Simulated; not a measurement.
# Calculations on TiPd3

### A change

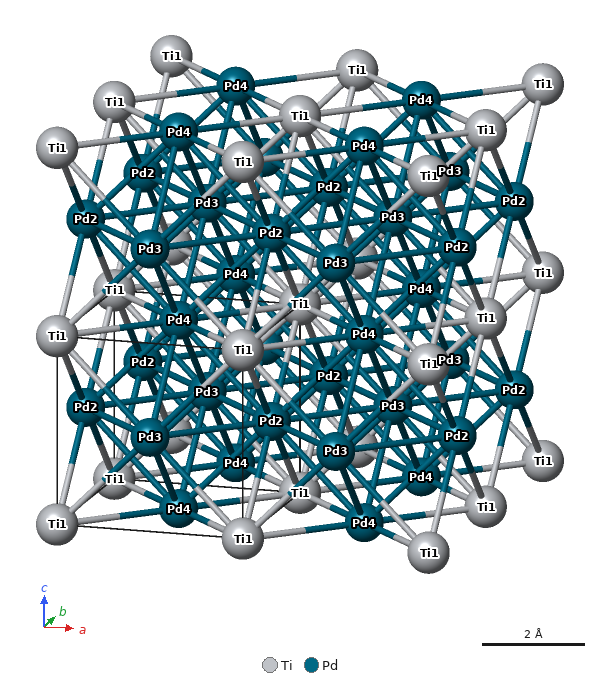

The starting point is a symmetric starting cell of TiPd3. The picture is a ball-and-stick view of the cell of the calculation, repeated 2 × 2 × 2 with one cell outlined, seen slightly off an axis.

Level of theory: DFT PBE, scalar-relativistic, plane waves, PAW. Settings: plane-wave cutoff 420 eV; k-point mesh 12 × 12 × 12; occupations gaussian; smearing width 0.1 eV; no spin polarisation.

Now this is done to it. All lengths are scaled by −0.7 % (volume −2.2 %), the atoms keeping their fractional coordinates. No relaxation follows. The starting cell wasn't computed here and needn't be at equilibrium, so the pressure needn't be due to the change alone.

Question: Predict the response.

Answer: The pressure is 24.2 GPa (not all of it need come from the change, since the unchanged cell can be under pressure at this level too). All forces vanish by symmetry. Some distances before and after: Pd–Ti 2.701 → 2.681 Å, Pd–Pd 2.701 → 2.681 Å. The space group stays Pm-3m (No. 221).

### A change

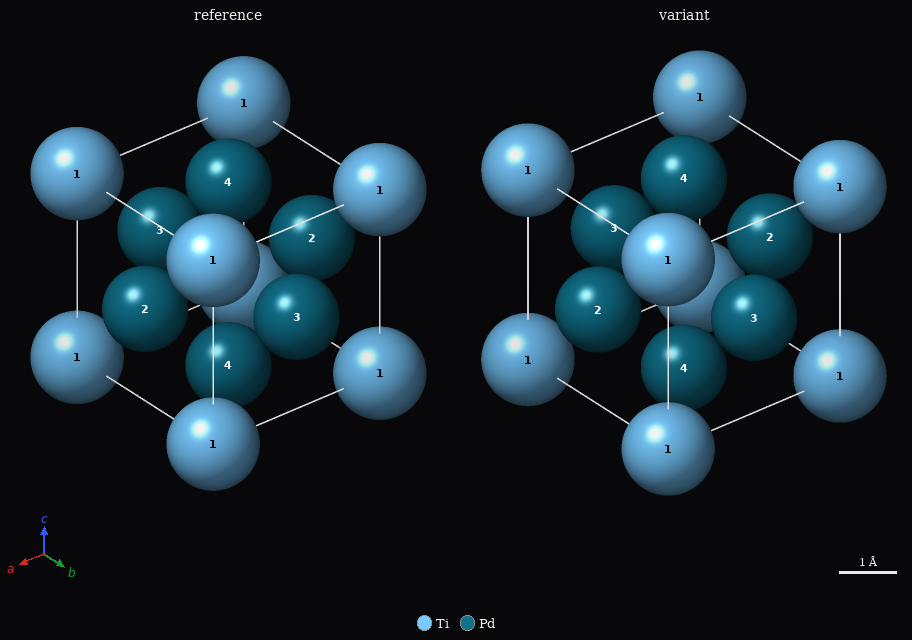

Left: a symmetric starting cell of TiPd$_{3}$. Right: the same structure after one change, at the same scale. The picture is a spheres-only view of the cell of the calculation, seen from a free direction.

Method: DFT PBE, scalar-relativistic, plane waves, PAW. Set-up: plane-wave cutoff 420 eV; k-point mesh 12 × 12 × 12; occupations gaussian; smearing width 0.1 eV; no spin polarisation.

Question: What was changed?

Answer: All lengths are scaled by +3.1 % (volume +9.5 %), the atoms keeping their fractional coordinates. No relaxation follows. The starting cell wasn't computed here and needn't be at equilibrium, so the pressure needn't be due to the change alone.

Question: What does the change do?

Answer: The pressure is −1.8 GPa (not all of it need come from the change, since the unchanged cell can be under pressure at this level too). All forces vanish by symmetry. Some distances before and after: Pd–Ti 2.701 → 2.784 Å, Pd–Pd 2.701 → 2.784 Å. The space group stays Pm-3m (No. 221).

### Distortion

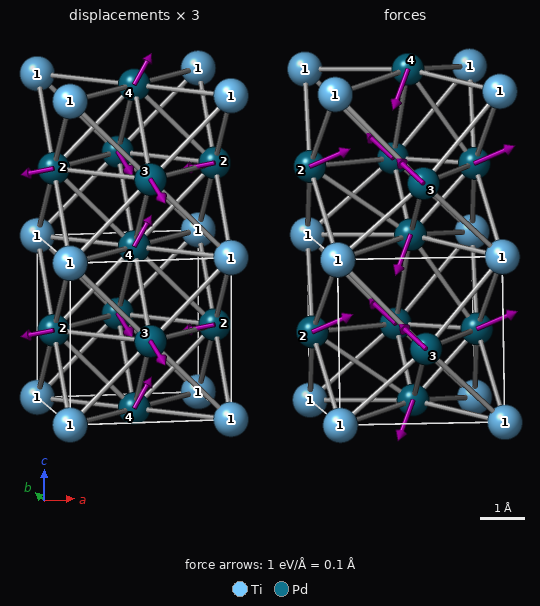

Left: a symmetric starting cell of TiPd₃, with purple arrows for the displacements applied to it (without the part that the change of the cell carries along). Right: the displaced structure with the computed forces. Besides, the cell is strained by +6.6 % along [1 1 −1] and +0.6 % across it (volume +8.0 %). The picture is a ball-and-stick view of the cell of the calculation, repeated 1 × 1 × 2 with one cell outlined, seen slightly off an axis.

Level of theory: DFT PBE, scalar-relativistic, plane waves, PAW. (plane-wave cutoff 420 eV; k-point mesh 9 × 9 × 9; occupations gaussian; smearing width 0.1 eV; no spin polarisation)

**How do the forces relate to the distortion?**

Atoms are displaced by up to 0.29 Å (root mean square over those that move 0.25 Å) relative to the cell: Pd4 0.29 Å along [2 1 3], Ti1 0.02 Å along [1 1 −1]. No relaxation follows. The starting cell wasn't computed here and needn't be at equilibrium, so the pressure needn't be due to the change alone. The pressure is 32.1 GPa (not all of it need come from the change, since the unchanged cell can be under pressure at this level too). The principal stresses (compression positive) are −3.5 GPa along [1 1 −1] and 49.9 GPa across it. The largest forces, 11 eV/Å, act on Pd2, Pd3 and Pd4; on Pd4 it points along [−1 −1 −2]. The forces point straight back along the displacements (cosine −0.97). Among the bonded contacts that change: Pd–Pd 2.701 → 2.229 to 3.212 Å, Pd–Ti 2.701 → 2.674 to 2.977 Å. The space group (tolerance 0.01 Å) goes from Pm-3m (No. 221) to R3 (No. 146).

Time and hardware: 3 timed runs behind this (PBE single point; inputs of 4 atoms) needed 6.1 to 20 s of wall time each, on one thread (processor not recorded). Launch command: `dft run input.yaml --threads 1 --pin off --max-ram 1331MiB --backend cpu --events-out ev --progress --plain --runs-dir out`. The program was a development build.
